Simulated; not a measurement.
# A two-dimensional sheet of HfS₂: a line through a two-coordinate scan, part 2 of 2

Aim: follow the energy of a two-dimensional sheet of HfS₂ (3 atoms in the cell) along one coordinate, lattice constant a of the sheet (both vectors scaled alike), with the other held at thickness: height of S3 above S1, all heights scaled alike = 3.138 Å.

DFT PBE+D3(BJ), scalar-relativistic, plane waves, PAW. The steps go on from the part before.

**7. Changed: ecutwfc left out**

The input, input.yaml:

```yaml
crystal:
  lattice:
    - [3.546, 0.0, 0.0]
    - [-1.773, 3.0709260818, 0.0]
    - [0.0, 0.0, 31.8247012176]
  atoms:
    - { symbol: S, position: [0.6666666667, 0.3333333333, 0.450698673] }
    - { symbol: Hf, position: [0.0, 0.0, 0.5] }
    - { symbol: S, position: [0.3333333333, 0.6666666667, 0.549301327] }
  periodic: [true, true, false]
kpoints:
  mp_grid: { grid: [9, 9, 1] }
hamiltonian:
  xc: pbe
  pseudopotentials: { kind: paw, paw: { folder: soft_1 } }
  dispersion: d3bj
scf:
  occupations: { method: gaussian, width: 0.02 }
output:
  forces: true
  eigenvalues: true
  stress: true
```

Run with:

```bash
$ dft run input.yaml --threads 1 --pin off --max-ram 3072MiB --backend cpu --events-out ev --progress --plain --runs-dir out
```

The program printed, cut to the lines that bear on the results:

```text
Warning: RAYON_NUM_THREADS=1 ignored (pool sized by the plan → 1); use --threads N
[...]
Pseudopotentials: kind: paw
Pseudopotential: S, paw, valence charge 6, recommended cutoff 420 eV (normal), <dir>
Pseudopotential: Hf, paw, valence charge 26, recommended cutoff 420 eV (normal), <dir>
Functional definition: PBE
[...]
Crystal: 3 atoms, lattice volume = 346.555 Å³
Basis set: ecut = 420 eV, 6701 PW (Γ), exchange–correlation on 48×48×432 points (8 copies of the dense FFT grid, shifted against one another)
Bands: 23, of which v1, the nominal top of the filled ones, is band 19 counted from 1 (18 counted from 0)
Symmetry: 12 space group operations
Space group: P-3m1 (ITA 164), of the structure as read, at distance tolerance 7.0e-5 Å
k-points: 12 of 81
[...]
SCF iter   1: F=—  HF=-17532.472496 eV  |F-HF|=—  |Δ(HF+E_count)|=         —  Δρ=2.29e-2  dr2=3.01e0  ethr=3.10e-3  ⟨swp⟩=16.6  Hψ=2348  notcnv=0
[...]
SCF iter  10: F=-17531.614354 eV  HF=-17531.614354 eV  |F-HF|=3.62e-9  |Δ(HF+E_count)|=   1.55e-7  Δρ=8.66e-7  dr2=2.93e-9  ethr=2.63e-10  ⟨swp⟩=11.5  Hψ=1968  notcnv=0
[...]
SCF converged after 10 iterations
Free energy (F): -17531.614354 eV
[...]
E sigma→0 (E₀):  -17531.614354 eV
Fermi energy:    -5.724606 eV
[...]
--- Forces (eV/Å), atoms counted from 1 ---
  atom   1  S      0.00000000    -0.00000000     1.00875607
  atom   2  Hf     0.00000000     0.00000000     0.00000000
  atom   3  S      0.00000000     0.00000000    -1.00875607
[...]
--- 2D stress c σ (N/m, compression-positive) ---
        0.019436       0.000000       0.000000
        0.000000       0.019436       0.000000
        0.000000       0.000000       0.000000
  P = ½ c Tr σ = 0.0194 N/m
--- Band table (eV; the first three rows and the last of 12) ---
  k-point 0: bands = ["-68.2820", "-36.8971", "-36.8021", "-36.8021", "-19.0917", "-18.3859", "-18.2199", "-18.1934", "-18.1934", "-18.1843", "-18.1831", "-18.1831", "-17.7237", "-10.5967", "-8.4218", "-8.4218", "-7.4442", "-6.0860", "-6.0860", "-4.1159", "-4.1159", "-3.9219", "-1.0533"]
[...]
```

Wall time 4.2 s (1 thread of Intel Xeon 6975P-C (Granite Rapids), shared host); peak memory 0.54 GiB.

```tsv
run	ending	energy change	gap (eV)	force (eV/Å)	cycles	time
step 6	converged	0	0.72	1.01	10	5.8 s
variant	converged	0.0 meV/atom	0.72	1.01	10	4.2 s
```

The changed keys (ecutwfc) make no visible difference here (energy 0.0 meV/atom).

**8. Point (3.618 Å, 3.138 Å)**

The input, input.yaml:

```yaml
crystal:
  lattice:
    - [3.618, 0.0, 0.0]
    - [-1.809, 3.1332799109, 0.0]
    - [0.0, 0.0, 31.8247012176]
  atoms:
    - { symbol: S, position: [0.6666666667, 0.3333333333, 0.450698673] }
    - { symbol: Hf, position: [0.0, 0.0, 0.5] }
    - { symbol: S, position: [0.3333333333, 0.6666666667, 0.549301327] }
  periodic: [true, true, false]
basis:
  ecutwfc: 420
kpoints:
  mp_grid: { grid: [9, 9, 1] }
hamiltonian:
  xc: pbe
  pseudopotentials: { kind: paw, paw: { folder: soft_1 } }
  dispersion: d3bj
scf:
  occupations: { method: gaussian, width: 0.02 }
output:
  forces: true
  stress: true
  eigenvalues: true
```

Run with:

```bash
$ dft run input.yaml --threads 1 --pin off --max-ram 3072MiB --backend cpu --events-out ev --progress --plain --runs-dir out
```

The program printed, cut to the lines that bear on the results:

```text
Warning: RAYON_NUM_THREADS=1 ignored (pool sized by the plan → 1); use --threads N
[...]
[... 4 set-up lines as earlier in the session ...]
[...]
Crystal: 3 atoms, lattice volume = 360.771 Å³
Basis set: ecut = 420 eV, 6947 PW (Γ), exchange–correlation on 50×50×432 points (8 copies of the dense FFT grid, shifted against one another)
Bands: 23, of which v1, the nominal top of the filled ones, is band 19 counted from 1 (18 counted from 0)
[... 1 set-up line as earlier in the session ...]
Space group: P-3m1 (ITA 164), of the structure as read, at distance tolerance 7.1e-5 Å
k-points: 12 of 81
[...]
SCF iter   1: F=—  HF=-17532.513821 eV  |F-HF|=—  |Δ(HF+E_count)|=         —  Δρ=2.30e-2  dr2=3.42e0  ethr=3.10e-3  ⟨swp⟩=15.7  Hψ=2203  notcnv=0
[...]
SCF iter   9: F=-17531.576832 eV  HF=-17531.576832 eV  |F-HF|=8.99e-9  |Δ(HF+E_count)|=   1.03e-7  Δρ=1.39e-6  dr2=8.14e-9  ethr=2.63e-10  ⟨swp⟩=11.6  Hψ=1933  notcnv=0
[...]
SCF converged after 9 iterations
Free energy (F): -17531.576832 eV
[...]
E sigma→0 (E₀):  -17531.576832 eV
Fermi energy:    -5.794208 eV
[...]
--- Forces (eV/Å), atoms counted from 1 ---
  atom   1  S      0.00000000     0.00000000     1.29483869
  atom   2  Hf    -0.00000000     0.00000000     0.00000000
  atom   3  S      0.00000000    -0.00000000    -1.29483869
[...]
--- 2D stress c σ (N/m, compression-positive) ---
       -2.623223      -0.000000       0.000000
       -0.000000      -2.623223      -0.000000
        0.000000       0.000000       0.000000
  P = ½ c Tr σ = -2.6232 N/m
--- Band table (eV; the first three rows and the last of 12) ---
  k-point 0: bands = ["-68.5311", "-37.1136", "-37.0373", "-37.0373", "-18.9635", "-18.5653", "-18.4757", "-18.4478", "-18.4478", "-18.4417", "-18.4416", "-18.4416", "-17.7424", "-10.4650", "-8.4873", "-8.4873", "-7.3997", "-6.2480", "-6.2480", "-4.2483", "-4.2483", "-3.9573", "-1.2962"]
[...]
```

It took 4.4 s on 1 thread of Intel Xeon 6975P-C (Granite Rapids), shared host; peak memory 0.54 GiB.

Read from this run: gap on the mesh 0.91 eV; ionisation potential 6.25 eV; electron affinity 5.34 eV.

**9. Point (3.691 Å, 3.138 Å)**

input.yaml, as its differences from that of step 8:

```diff
@@ -2,4 +2,4 @@
   lattice:
-    - [3.618, 0.0, 0.0]
-    - [-1.809, 3.1332799109, 0.0]
+    - [3.691, 0.0, 0.0]
+    - [-1.8455, 3.1964997654, 0.0]
     - [0.0, 0.0, 31.8247012176]
```

Run with:

```bash
$ dft run input.yaml --threads 1 --pin off --max-ram 3072MiB --backend cpu --events-out ev --progress --plain --runs-dir out
```

The program printed, cut to the lines that bear on the results:

```text
[...]
SCF converged after 9 iterations
Free energy (F): -17531.467828 eV
[...]
E sigma→0 (E₀):  -17531.467828 eV
Fermi energy:    -5.858158 eV
[...]
--- Forces (eV/Å), atoms counted from 1 ---
  atom   1  S      0.00000000     0.00000000     1.54390724
  atom   2  Hf     0.00000000     0.00000000     0.00000000
  atom   3  S      0.00000000     0.00000000    -1.54390724
[...]
--- 2D stress c σ (N/m, compression-positive) ---
       -4.859104       0.000000       0.000000
        0.000000      -4.859104       0.000000
        0.000000       0.000000       0.000000
  P = ½ c Tr σ = -4.8591 N/m
--- Band table (eV; the first three rows and the last of 12) ---
  k-point 0: bands = ["-68.7734", "-37.3288", "-37.2640", "-37.2640", "-18.8377", "-18.7713", "-18.7246", "-18.6962", "-18.6962", "-18.6915", "-18.6915", "-18.6910", "-17.7270", "-10.3342", "-8.5383", "-8.5383", "-7.3543", "-6.3912", "-6.3912", "-4.3732", "-4.3732", "-4.0180", "-1.5348"]
[...]
```

Wall time 6.4 s (1 thread of Intel Xeon 6975P-C (Granite Rapids), shared host); peak memory 0.56 GiB.

This gives gap on the mesh 1.07 eV; ionisation potential 6.39 eV; electron affinity 5.32 eV.

**10. The run at (3.763 Å, 3.138 Å)**

input.yaml, as its differences from that of step 9:

```diff
@@ -2,4 +2,4 @@
   lattice:
-    - [3.691, 0.0, 0.0]
-    - [-1.8455, 3.1964997654, 0.0]
+    - [3.763, 0.0, 0.0]
+    - [-1.8815, 3.2588535945, 0.0]
     - [0.0, 0.0, 31.8247012176]
```

Run with:

```bash
$ dft run input.yaml --threads 1 --pin off --max-ram 3072MiB --backend cpu --events-out ev --progress --plain --runs-dir out
```

The program printed, cut to the lines that bear on the results:

```text
[...]
SCF converged after 9 iterations
Free energy (F): -17531.299419 eV
[...]
E sigma→0 (E₀):  -17531.299419 eV
Fermi energy:    -5.915214 eV
[...]
--- Forces (eV/Å), atoms counted from 1 ---
  atom   1  S      0.00000000     0.00000000     1.75288688
  atom   2  Hf     0.00000000     0.00000000     0.00000000
  atom   3  S     -0.00000000    -0.00000000    -1.75288688
[...]
--- 2D stress c σ (N/m, compression-positive) ---
       -6.687942      -0.000000       0.000000
        0.000000      -6.687942       0.000000
        0.000000       0.000000       0.000000
  P = ½ c Tr σ = -6.6879 N/m
--- Band table (eV; the first three rows and the last of 12) ---
  k-point 0: bands = ["-69.0023", "-37.5359", "-37.4767", "-37.4767", "-18.9798", "-18.9594", "-18.9321", "-18.9321", "-18.9254", "-18.9254", "-18.9253", "-18.7172", "-17.6954", "-10.2077", "-8.5743", "-8.5743", "-7.3090", "-6.5132", "-6.5132", "-4.4878", "-4.4878", "-4.1000", "-1.7542"]
[...]
```

Wall time 4.5 s (1 thread of Intel Xeon 6975P-C (Granite Rapids), shared host); peak memory 0.56 GiB.

From the log: gap on the mesh 1.20 eV; ionisation potential 6.51 eV; electron affinity 5.32 eV.

**11. Point (3.835 Å, 3.138 Å)**

input.yaml, as its differences from that of step 10:

```diff
@@ -2,4 +2,4 @@
   lattice:
-    - [3.763, 0.0, 0.0]
-    - [-1.8815, 3.2588535945, 0.0]
+    - [3.835, 0.0, 0.0]
+    - [-1.9175, 3.3212074235, 0.0]
     - [0.0, 0.0, 31.8247012176]
```

Run with:

```bash
$ dft run input.yaml --threads 1 --pin off --max-ram 3072MiB --backend cpu --events-out ev --progress --plain --runs-dir out
```

The program printed, cut to the lines that bear on the results:

```text
[...]
SCF converged after 9 iterations
Free energy (F): -17531.078594 eV
[...]
E sigma→0 (E₀):  -17531.078594 eV
Fermi energy:    -5.966932 eV
[...]
--- Forces (eV/Å), atoms counted from 1 ---
  atom   1  S      0.00000000     0.00000000     1.92865900
  atom   2  Hf    -0.00000000     0.00000000     0.00000000
  atom   3  S     -0.00000000    -0.00000000    -1.92865900
[...]
--- 2D stress c σ (N/m, compression-positive) ---
       -8.193258      -0.000000       0.000000
       -0.000000      -8.193258      -0.000000
        0.000000       0.000000       0.000000
  P = ½ c Tr σ = -8.1933 N/m
--- Band table (eV; the first three rows and the last of 12) ---
  k-point 0: bands = ["-69.2197", "-37.7357", "-37.6777", "-37.6777", "-19.1853", "-19.1820", "-19.1565", "-19.1565", "-19.1469", "-19.1468", "-19.1468", "-18.6001", "-17.6555", "-10.0836", "-8.5974", "-8.5974", "-7.2635", "-6.6181", "-6.6181", "-4.5943", "-4.5943", "-4.2002", "-1.9556"]
[...]
```

Run time: 5.7 s. Hardware: 1 thread of Intel Xeon 6975P-C (Granite Rapids), shared host; peak memory 0.59 GiB.

Read from this run: gap on the mesh 1.30 eV; ionisation potential 6.62 eV; electron affinity 5.32 eV.

**12. The line in numbers**

What follows sums up all 2 parts.

| lattice constant a of the sheet (both vectors scaled alike) (Å) | step | energy (meV/atom) | slope (meV/atom per Å) | band gap on the k-mesh (eV) |
| --- | --- | --- | --- | --- |
| 3.401 | 3 | 59 | −852 | 0.26 |
| 3.474 | 5 | 14 | −396 | 0.51 |
| 3.546 | 6 | 0 | −2 | 0.72 |
| 3.618 | 8 | 13 | 342 | 0.91 |
| 3.691 | 9 | 49 | 646 | 1.07 |
| 3.763 | 10 | 105 | 907 | 1.20 |
| 3.835 | 11 | 179 | 1132 | 1.30 |

Energies count from the lowest point of the line. Slopes come from the forces (and the stress, where the cell changes), not from differences of energies.

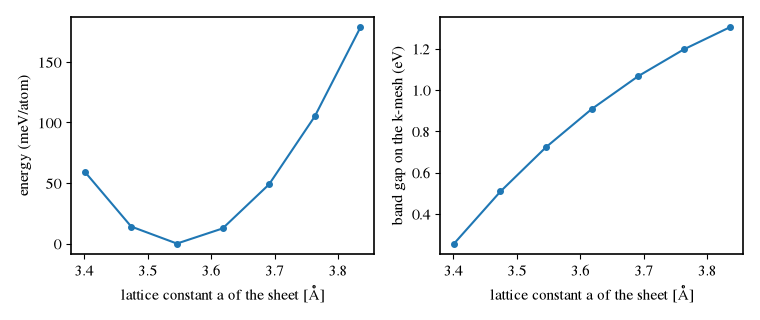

Energy and band gap on the k-mesh along the line.

```tsv
run	outcome
step 4, run with ecutrho_ratio 4, mp_grid.shift [0.5, 0.5, 0.0], ecutwfc left out (against step 3)	-1.8 meV/atom; the gap on the mesh goes from 0.26 to 0.35 eV
step 7, run with ecutwfc left out (against step 6)	0.0 meV/atom
```

Of the points computed the energy is lowest at 3.546 Å. Energies and slopes round the minimum, fitted together, put the minimum at 3.5464 Å, with a curvature of about 5100 meV/atom per Å². The highest point computed, at 3.835 Å, lies 179 meV/atom above the lowest. This is one cut through a surface in two coordinates; the map's lowest point lies off it. Spin-orbit coupling is left out, which matters for the bands of Hf.

The gaps are Kohn-Sham values of a semilocal functional, not quasiparticle or optical gaps. Such gaps usually fall short of the measured ones.
